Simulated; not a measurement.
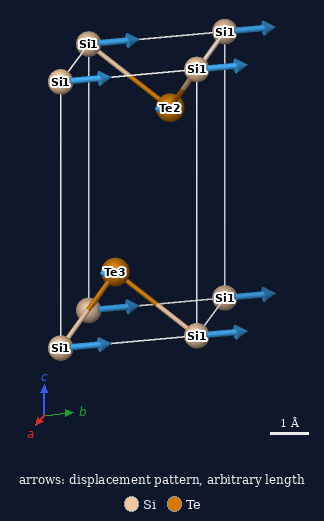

Phonons of a crystal of SiTe2, at the zone centre. The optical levels lie at 79 (×2), 138, 196 (×2), 290 cm⁻¹. One mode is drawn. The blue arrows are the displacements of the atoms (eigenvector over the root of the mass), of arbitrary overall length and sign. Style: ball-and-stick. Shown: the cell of the calculation, slightly off an axis.

Theory: DFT PBE, scalar-relativistic, plane waves, PAW. (plane-wave cutoff 420 eV; k-point mesh 12 × 12 × 8; occupations fermi dirac; smearing width 0.15 eV; no spin polarisation)

The frequencies depend somewhat on the k-mesh and the smearing.

> To which level does it belong?

The level at 196 cm⁻¹. This is the E_u mode (doubly degenerate; one member of the set is drawn), optical level 3 of 4, counted from below, infrared-active by symmetry. The Si sublattice moves against the Te sublattice, along b; the kinetic energy is shared as Si 90 %, Te 10 %. The crystal is a metal, so free carriers screen the infrared response.

Limits of the set-up: layers or molecules are held without a dispersion correction, so any spacing between them is unreliable.

Run time: a run of the PBE phonon calculation behind this took 10 min of wall time on one thread of Intel Xeon Platinum 8259CL (Skylake/Cascade Lake), with a peak memory of 1.7 GiB. The host was shared, so the time is rough. The program was a development build.
